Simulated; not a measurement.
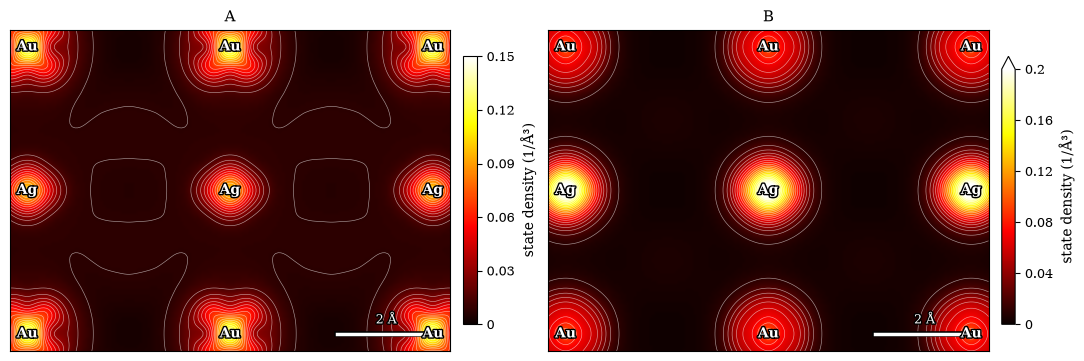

AgAu3: densities of the states in two energy windows, on the (101) plane of the conventional cell.

Space group Pm-3m; the calculation finds a residual pressure of about 3 GPa at this fixed cell. Spin-orbit coupling, left out here, splits and shifts the levels of such heavy elements, by tenths of an eV up to several eV. The cell comes from a database of computed structures, not from a measurement.

The calculation used DFT PBE, scalar-relativistic, plane waves, PAW.

Core electrons are frozen (PAW), so the fields are smoothed inside the atomic spheres.

Match the panels to the energy ranges (zero at the Fermi level): −6.1 to −3.0 eV and −0.25 to +0.25 eV.

Answer. Panel A: −0.25 to +0.25 eV, the states at the Fermi level, mainly Au 6s (45 %), Au 5d (35 %) and Ag 5s (15 %).
Panel B: −6.1 to −3.0 eV, the middle third of the occupied valence band, mainly Au 5d (70 %) and Ag 4d (25 %).
The characters are Löwdin shares on a minimal set of atomic orbitals.

Time and hardware: of two timed runs behind this (inputs of 4 atoms), the shorter took 11 s of wall time and the longer 29 s, on one thread of Arm Neoverse N1. The hosts were shared, and the program was a development build.
